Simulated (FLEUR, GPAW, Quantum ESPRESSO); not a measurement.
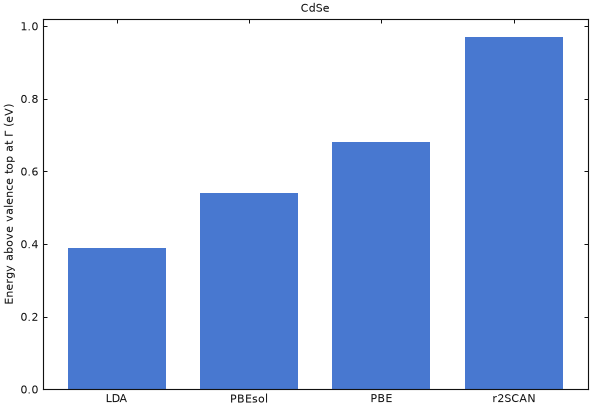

Lowest conduction level at Γ, counted from the valence-band top at Γ, by several methods on one cell of zincblende CdSe, space group F-43m, 2 atoms in the primitive cell; cubic a = 6.015 Å. All runs are without spin-orbit coupling and carry no moments.

| method | program | Γ (eV) |
| --- | --- | --- |
| LDA | FLEUR | 0.39 |
| PBEsol | FLEUR | 0.54 |
| PBE | FLEUR | 0.68 |
| r2SCAN | Quantum ESPRESSO | 0.97 |

> One method is left out: G0W0@LDA. Predict its row. It was run as: LDA, the program's PAW data sets (release 1.2.1) made for this functional, 4×4×4 k mesh, 450 eV cutoff, Fermi-Dirac smearing of 0.001 eV (GPAW), G0W0 with response cutoff 104.2 eV, frequency model plasmon pole and response bands 131, extrapolated in the response cutoff.

It starts from LDA, whose row gives 0.39 eV at Γ in another program. G0W0@LDA gives 1.34 eV at Γ, which is +0.95 eV from LDA at Γ.

> How do the methods rank at Γ?

From low to high: LDA 0.39, PBEsol 0.54, PBE 0.68, r2SCAN 0.97, G0W0@LDA 1.34 eV.

Settings. LDA: all-electron, 8×8×8 k mesh, Fermi-Dirac smearing of 0.05 eV (FLEUR MaX-R8.1 (later development tree)). PBEsol: all-electron, 8×8×8 k mesh, Fermi-Dirac smearing of 0.05 eV (FLEUR MaX-R8.1 (patched build s14)). PBE: all-electron, 8×8×8 k mesh, Fermi-Dirac smearing of 0.05 eV (FLEUR MaX-R8.1 (later development tree)). r2SCAN: SG15 PBE 1.2, 6×6×6 k mesh, 952 eV cutoff, Fermi-Dirac smearing of 0.05 eV (Quantum ESPRESSO).

These are five of the 15 methods that were run on this cell. Runs that lie over 0.07 eV from the median of the programs for their method weren't drawn. The runs come from different programs and meshes, which adds differences of its own. Spin-orbit coupling is left out, which matters for Se. The usual form of CdSe is wurtzite, though both occur. LDA, GGA and most meta-GGA functionals understate gaps. r2SCAN: the potentials were made for another functional. G0W0@LDA: the k mesh is coarse, so the values aren't converged. G0W0@LDA: the quasiparticle gap is taken among the few k points that were corrected. G0W0@LDA: the long-wavelength limit can be off by several per cent where d states take part.

Timing (inputs of 2 atoms): r2SCAN single point in Quantum ESPRESSO, 4.3 min on 2 MPI ranks. Time covers all that its run computed. The hosts were shared with other jobs. The version of Quantum ESPRESSO was 7.5.
